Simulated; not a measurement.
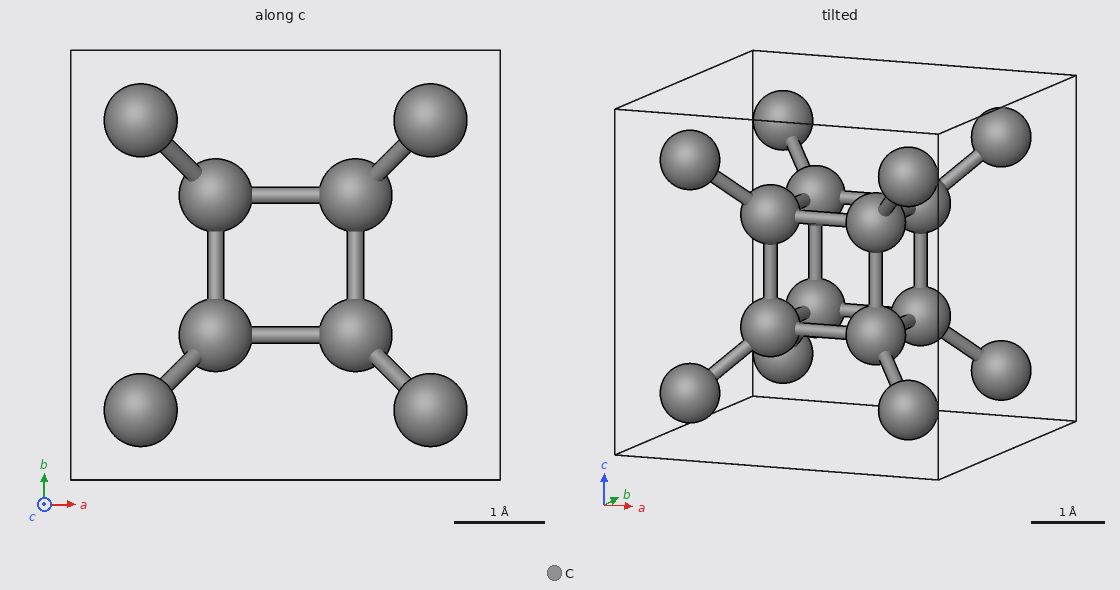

The image is a ball-and-stick drawing of a crystal, viewed along the c axis and slightly off an axis. Atoms at the boundary of the conventional unit cell (the box) are drawn once for each face, edge or corner they touch.

C, space group Im-3m (No. 229), a = 4.82 Å, b = 4.82 Å, c = 4.82 Å, α = 90.00°, β = 90.00°, γ = 90.00°.

Theory: DFT LDA, scalar-relativistic, plane waves, PAW. Numerical settings: 420 eV cutoff, k-points about 0.27 Å⁻¹ apart, Gaussian smearing of 0.05 eV, no spin polarisation.

Is the electronic structure metallic or gapped?

Answer. A semiconductor at this level, with a gap of 2.91 eV on the k-mesh (the true edges may lie between mesh points, so the gap can be somewhat smaller).

Would the cell expand or shrink if it could?

Answer. The computed pressure is 0.0 GPa, close to zero.

The cell started as a structure listed in the Materials Project. Earlier steps of the study, as a rule a relaxation of our own, may have changed the cell and positions, so they can lie some per cent off the listed ones. It was run through an electronic-structure code as a DFT input.

Cost: the LDA single point behind this (16 atoms in its input) took 4.8 s on 2 threads of Arm Neoverse V2, with a peak memory of 0.43 GiB. The command was `dft run input.yaml --threads 2 --pin off --max-ram 5120MiB --backend cpu --events-out ev --progress --plain --runs-dir out`. The host was shared, so the time is rough. The program was a development build.
